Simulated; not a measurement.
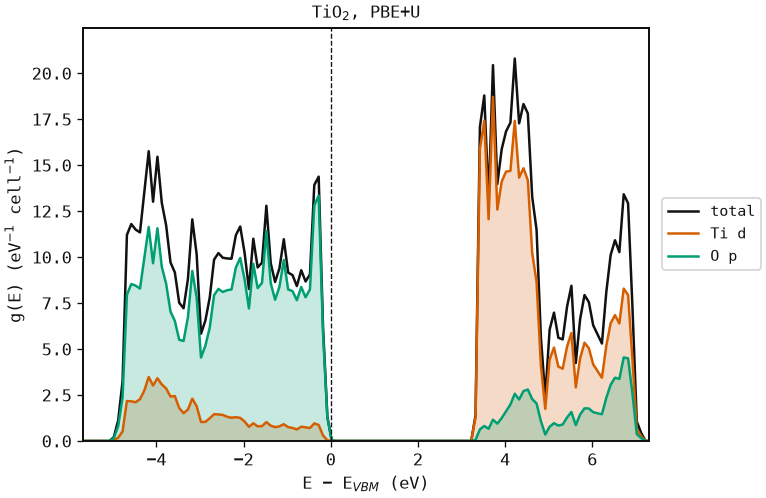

Density of states. Energies are counted from the top of the valence band. The partial curves are projected on Löwdin-orthogonalised atomic shells.

System: TiO₂, space group Pbcn, 12 atoms in the cell; a = 4.55 Å, b = 5.52 Å, c = 4.91 Å, α = 90.00°, β = 90.00°, γ = 90.00°.

Computed with an electronic-structure code: PBE, Ti d U = 6 eV, built-in PAW, no spin polarisation, no spin-orbit coupling, 6×5×6 k mesh in the self-consistent step, 420 eV cutoff, Fermi-Dirac smearing of 0.05 eV.

### Metal or insulator, going by the density of states?

There is a gap; over the k points computed it is 3.31 eV.

### Which states form the band edges?

By projected weight, the top eV of the valence band is O p almost alone; the bottom eV of the conduction band is Ti d almost alone. The gap is of charge-transfer type, from anion p to metal d states.

### Where is the centre of the Ti d band?

Over the range shown, the centre of the Ti d weight lies 3.3 eV above the valence-band top, and about 18 % of the shell is filled.

The density of states comes from the program's own step for it, whose mesh and broadening can differ from those of the self-consistent step. Odd divisions of the mesh miss points on the zone boundary, where band edges often lie, so the gap on the mesh can be too wide. The cell is at 10 GPa in this functional. The usual form of TiO2 is rutile or anatase.

Time and hardware: the run behind this (12 atoms in its input) took 34 s on 4 threads of Arm Neoverse V1, with a peak memory of 1.3 GiB. Launch command: `dft run input.yaml --threads 4 --pin off --max-ram 11264MiB --backend cpu --events-out ev --progress --plain --runs-dir out`. The host was shared, and the program was a development build.
